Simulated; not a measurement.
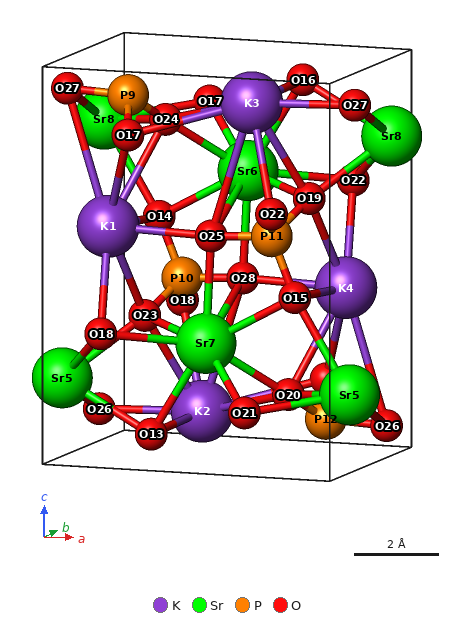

Figure 1. The input geometry (ball-and-stick view of the cell of the calculation, seen slightly off an axis; atoms are numbered from 1 in the order of the input). An atom can appear more than once, as a periodic image.

Band-structure calculation of KSrPO4 (part 1 of 2)

System: KSrPO4 (Pnma, 28 atoms in the cell).
Method: DFT PBEsol, scalar-relativistic, plane waves, PAW, no spin polarisation.

The structure derives from an entry of the Crystallography Open Database. Figures and captions count atoms from 1; the log counts them from 0 in places.

**Output**
```
scf.n_extra_bands = 70 over 96 filled bands (N_el = 192.0): the run solves 166 bands
Engine: dft, aarch64-unknown-linux-gnu
Pseudopotentials: kind: paw
Pseudopotential: K, paw, valence charge 9, recommended cutoff 420 eV (normal), K.paw
Pseudopotential: Sr, paw, valence charge 10, recommended cutoff 420 eV (normal), Sr.paw
Pseudopotential: P, paw, valence charge 5, recommended cutoff 420 eV (normal), P.paw
Pseudopotential: O, paw, valence charge 6, recommended cutoff 420 eV (normal), O.paw
Functional definition: PBEsol
  exchange = pbesol_x
  correlation = pbesol_c
Crystal: 28 atoms, lattice volume = 388.457 Å³
Basis set: ecut = 420 eV, 7615 PW (Γ), exchange–correlation on 100×80×144 points (8 copies of the dense FFT grid, shifted against one another)
Bands: 166, of which v1, the nominal top of the filled ones, is band 96 counted from 1 (95 counted from 0)
Symmetry: 8 space group operations
Space group: Pnma (ITA 62), of the structure as read, at distance tolerance 7.3e-5 Å
k-points: 27 of 64
Non-local potential: K, projectors of the file, l = 0: 3, l = 1: 2, l = 2: 2
Non-local potential: Sr, projectors of the file, l = 0: 3, l = 1: 2, l = 2: 2
Non-local potential: P, projectors of the file, l = 0: 2, l = 1: 2, l = 2: 2
Non-local potential: O, projectors of the file, l = 0: 2, l = 1: 2, l = 2: 1
PAW form: soft (Blöchl's): semilocal exchange-correlation on the pseudo side does not see the compensation charge
PAW frozen core: K, regenerated for the run's functional, and the local potential with it (the file was generated under x = pbe(κ = 0.804, μ = 0.2195149727645171), c = pbe(β = 0.06672455060314922))
PAW frozen core: Sr, regenerated for the run's functional, and the local potential with it (the file was generated under x = pbe(κ = 0.804, μ = 0.2195149727645171), c = pbe(β = 0.06672455060314922))
PAW frozen core: P, regenerated for the run's functional, and the local potential with it (the file was generated under x = pbe(κ = 0.804, μ = 0.2195149727645171), c = pbe(β = 0.06672455060314922))
PAW frozen core: O, regenerated for the run's functional, and the local potential with it (the file was generated under x = pbe(κ = 0.804, μ = 0.2195149727645171), c = pbe(β = 0.06672455060314922))
PAW one-centre angular grid: K, 110 points (default); XC on 64 Gauss nodes
PAW one-centre angular grid: Sr, 110 points (default); XC on 64 Gauss nodes
PAW one-centre angular grid: P, 110 points (default); XC on 64 Gauss nodes
PAW one-centre angular grid: O, 110 points (default); XC on 64 Gauss nodes
Initial density: superposition of atomic densities (neutral atoms: chi_scale 0, normalization atom), corrected by the library's trained network
Initial wavefunctions: pseudopotential atomic-orbital guess
Functional: x = pbesol(κ = 0.804, μ = 0.12345679012345678), c = pbesol(β = 0.046)
SCF iter   1: F=—  HF=-32002.661042 eV  |F-HF|=—  |Δ(HF+E_count)|=         —  Δρ=1.19e-2  dr2=4.37e-1  ethr=1.77e-3  ⟨swp⟩=8.5  Hψ=28299  notcnv=0  defer=666
preconditioner: auto → Resta (q_TF=auto, 2.426 Å⁻¹)  ε∞=2.9  [insulator: Δε(μ)=5.123 eV  Ē_g=18.250 eV  σ=0.020 eV  W_gap=1.00  n_scr=90 (ndim 8)  ℏωp=25.0 eV  f_vac=0.007  D(μ)=0.00/eV (n_scr^D=0)  ε∞_Penn≈2.9]
SCF iter   2: F=—  HF=-32002.554421 eV  |F-HF|=—  |Δ(HF+E_count)|=   1.07e-1  Δρ=3.95e-3  dr2=6.60e-2  ethr=2.28e-4  ⟨swp⟩=2.2  Hψ=6248  notcnv=0  defer=1695
SCF iter   3: F=—  HF=-32002.537287 eV  |F-HF|=—  |Δ(HF+E_count)|=   1.71e-2  Δρ=7.51e-4  dr2=2.55e-3  ethr=3.44e-5  ⟨swp⟩=2.8  Hψ=4403  notcnv=0  defer=1696
SCF iter   4: F=—  HF=-32002.537172 eV  |F-HF|=—  |Δ(HF+E_count)|=   1.15e-4  Δρ=1.43e-4  dr2=1.12e-4  ethr=1.33e-6  ⟨swp⟩=2.6  Hψ=5449  notcnv=0  defer=1696
SCF iter   5: F=—  HF=-32002.537192 eV  |F-HF|=—  |Δ(HF+E_count)|=   2.05e-5  Δρ=3.23e-5  dr2=4.38e-6  ethr=5.84e-8  ⟨swp⟩=2.0  Hψ=4712  notcnv=0  defer=1696
SCF iter   6: F=—  HF=-32002.536406 eV  |F-HF|=—  |Δ(HF+E_count)|=   7.86e-4  Δρ=1.35e-5  dr2=5.38e-7  ethr=2.28e-9  ⟨swp⟩=2.0  Hψ=6062  notcnv=0  defer=1696
SCF iter   7: F=-32002.536406 eV  HF=-32002.536406 eV  |F-HF|=3.77e-9  |Δ(HF+E_count)|=   1.87e-8  Δρ=2.50e-6  dr2=2.99e-8  ethr=5.21e-11  ⟨swp⟩=15.0  Hψ=32831  notcnv=0
SCF 1 converged in 7 iterations: F = -32002.536406 eV  dr2 = 2.99e-8
  greatest PAW one-centre occupation: 0.987 electrons in one spin orbital (limit 2), on the K atom at site 3 (counted from 0), in its partial waves of l = 0
NSCF: frozen V_eff on 124 k-points
NSCF: frozen V_eff on 64 k-points
SCF converged after 7 iterations
Free energy (F): -32002.536406 eV
Harris-Foulkes:  -32002.536406 eV  (|F-HF|=3.77e-9)
Internal energy: -32002.536406 eV  (E = F + TS)
E sigma→0 (E₀):  -32002.536406 eV
Fermi energy:    8.624705 eV
--- Per-component energies (eV) ---
  E_band       = -752.759970
  E_kinetic    = 5154.786642
  E_local      = -10248.420101  (includes V_loc(G=0)·N_el)
  E_nonlocal   = 1763.604415
  E_hartree    = 3271.362443
  E_xc         = -2656.388761
  E_vxc        = -3073.537292  (∫ρ·V_xc dr)
  E_paw        = -18283.668032  (= ΣΔE_a)
  E_vpaw       = -891.957358  (= ΣTr[D̂ρ^β])
  E_aug_tail   = 0.039528  (compensation charges beyond the density's cutoff)
  E_ewald      = -11005.570461
  E_core_change = 1.717921  (= ΣΔE_core)
  E_smearing   = -0.000000  (= −TS)
  E_closure    = 0.000000  (closes the sum)
  Σ components = -32002.536406   (vs F -32002.536406, Δ=0.00e0)
--- Forces (eV/Å), atoms counted from 1 ---
  atom   1  K     -0.00001457    -0.00000000    -0.00072155
  atom   2  K      0.00001457    -0.00000000    -0.00072155
  atom   3  K     -0.00001457     0.00000000     0.00072155
  atom   4  K      0.00001457     0.00000000     0.00072155
  atom   5  Sr     0.00035881     0.00000000     0.00023404
  atom   6  Sr    -0.00035881    -0.00000000     0.00023404
  atom   7  Sr     0.00035881     0.00000000    -0.00023404
  atom   8  Sr    -0.00035881    -0.00000000    -0.00023404
  atom   9  P      0.00147103     0.00000000     0.00010272
  atom  10  P     -0.00147103    -0.00000000     0.00010272
  atom  11  P      0.00147103     0.00000000    -0.00010272
  atom  12  P     -0.00147103    -0.00000000    -0.00010272
  atom  13  O     -0.00023608    -0.00000000     0.00030911
  atom  14  O      0.00023608    -0.00000000     0.00030911
  atom  15  O     -0.00023608     0.00000000    -0.00030911
  atom  16  O      0.00023608     0.00000000    -0.00030911
  atom  17  O     -0.00005211     0.00087982    -0.00004328
  atom  18  O      0.00005211    -0.00087982    -0.00004328
  atom  19  O     -0.00005211    -0.00087982     0.00004328
  atom  20  O      0.00005211     0.00087982     0.00004328
  atom  21  O      0.00005211    -0.00087982     0.00004328
  atom  22  O     -0.00005211     0.00087982     0.00004328
  atom  23  O      0.00005211     0.00087982    -0.00004328
  atom  24  O     -0.00005211    -0.00087982    -0.00004328
  atom  25  O     -0.00060050     0.00000000     0.00074630
  atom  26  O      0.00060050    -0.00000000     0.00074630
  atom  27  O     -0.00060050     0.00000000    -0.00074630
  atom  28  O      0.00060050    -0.00000000    -0.00074630
  max |Σ_I F_I| component: 1.08e-19 eV/Å
--- Stress (GPa, compression-positive) ---
       -0.029071       0.000000       0.000000
        0.000000      -0.000848       0.000000
        0.000000       0.000000       0.008720
  P = ⅓ Tr σ = -0.0071 GPa (-0.071 kbar)
--- Band table (eV; the first three rows and the last of 27) ---
  k-point 0: bands = ["-26.0670", "-26.0632", "-26.0358", "-26.0326", "-21.3251", "-21.3208", "-21.3031", "-21.3024", "-13.8590", "-13.8304", "-13.8150", "-13.7842", "-11.5457", "-11.3876", "-11.3566", "-11.3507", "-11.3070", "-11.2728", "-11.2283", "-11.2267", "-11.2148", "-11.1811", "-11.1425", "-11.0372", "-8.2375", "-8.2090", "-8.1823", "-8.1640", "-8.1265", "-8.0308", "-8.0025", "-7.9979", "-7.9924", "-7.9787", "-7.9577", "-7.9483", "-5.0619", "-5.0450", "-5.0216", "-5.0101",
      "-4.9943", "-4.9846", "-4.9458", "-4.9401", "-4.9182", "-4.8884", "-4.8705", "-4.8547", "-1.1574", "-0.7491", "-0.7148", "-0.5269", "1.0665", "1.3441", "1.3595", "1.3804", "1.4099", "1.4291", "1.4844", "1.4998", "1.5588", "1.5928", "1.6311", "1.6823", "3.2429", "3.3870", "3.4755", "3.5235", "3.6296", "3.7276", "3.8107", "3.8264", "3.9052", "3.9562", "3.9879", "4.0131", "4.0353", "4.1455", "4.3128", "4.3196",
      "4.3435", "4.5829", "4.6670", "4.7083", "5.1829", "5.2964", "5.4030", "5.5173", "5.5507", "5.6212", "5.6227", "5.6555", "5.7602", "5.8624", "5.9466", "5.9860", "11.2634", "12.5518", "12.8218", "12.9075", "12.9564", "12.9932", "13.0387", "13.3213", "13.4266", "13.5452", "13.5534", "13.5671", "13.7741", "13.9870", "14.1026", "14.1182", "14.2371", "14.4842", "14.6054", "14.6417", "14.6516", "15.0189", "15.1441", "15.3214",
      "15.4019", "15.4243", "15.6377", "15.6543", "15.7336", "15.8292", "15.9444", "15.9506", "16.1093", "16.2771", "16.3035", "16.3757", "16.4385", "16.4668", "16.4822", "16.5702", "16.6810", "16.8374", "16.8997", "16.9260", "17.1929", "17.2057", "17.2366", "17.2613", "17.2764", "17.5671", "17.6261", "17.7569", "18.0205", "18.0313", "18.1193", "18.1814", "18.1874", "18.2856", "18.3774", "18.4041", "18.6906", "18.7503", "19.0888", "19.0984",
      "19.2836", "19.3519", "19.7743", "19.9129", "19.9591", "20.0199"]
```

The PBEsol single point behind this (28 atoms in its input) took 3.5 min of wall time on 8 threads of Arm Neoverse N1, with a peak memory of 5.4 GiB. Launch command: `dft run input.yaml --threads 8 --pin off --max-ram 22528MiB --backend cpu --events-out ev --progress --plain --runs-dir out`. The host was shared, so the time is rough. The program was a development build.
